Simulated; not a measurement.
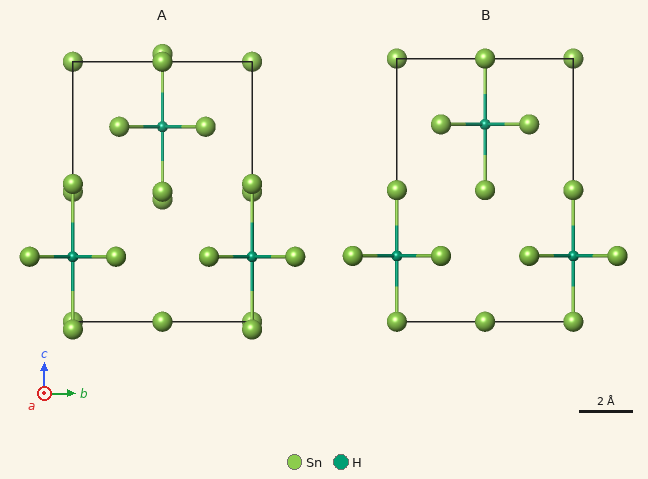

Two geometries of solid Sn8H (set up in I4/mmm) (coarse preliminary run), drawn at one scale. One is the start of a relaxation, the other its converged end. The picture is a ball-and-stick view of the conventional cell (2 times the calculation's cell), seen along the a axis. Lengths and directions refer to the drawn axes.

Computed with an electronic-structure code, DFT PBE, scalar-relativistic, plane waves, PAW. Settings: plane-wave cutoff 420 eV; k-point mesh 4 × 4 × 4; occupations gaussian; smearing width 0.1 eV; no spin polarisation; cell and atoms relaxed; force threshold 0.0325 eV/Å; at most 70 steps.

Q: Which geometry has the lower energy?

A: Structure A is the relaxed one. Case: 1 H put on empty site 1 of 8 host cells, relaxed. The largest moves relative to the cell, 0.29 Å, are those of Sn atoms. H stays in place. The volume changes by +1.9 %, with a = b 6.701 → 6.805 Å (+1.6 %), c 9.991 → 9.871 Å (−1.2 %). Near-neighbour distances that change, for instance: H–Sn 2.498 → 2.761 Å, H–Sn 2.369 → 2.318 Å. The space group stays I4/mmm (No. 139). The energy falls by 6.3 meV per atom in 6 accepted moves (9 points after the start). Largest force component: 0.21 eV/Å at the start, 0.0027 eV/Å at the end. Pressure: 0.74 GPa at the start and −0.01 GPa at the end. The line search rejected the trial steps at points 2, 5 of the run, counted from 0. At 1 point the geometry stayed and the basis and grid were re-selected for the new cell (energy shift of 0.1 meV per atom at most each time). Cost: 73 s on 2 threads of Arm Neoverse V1 (shared host), peak memory 0.61 GiB.
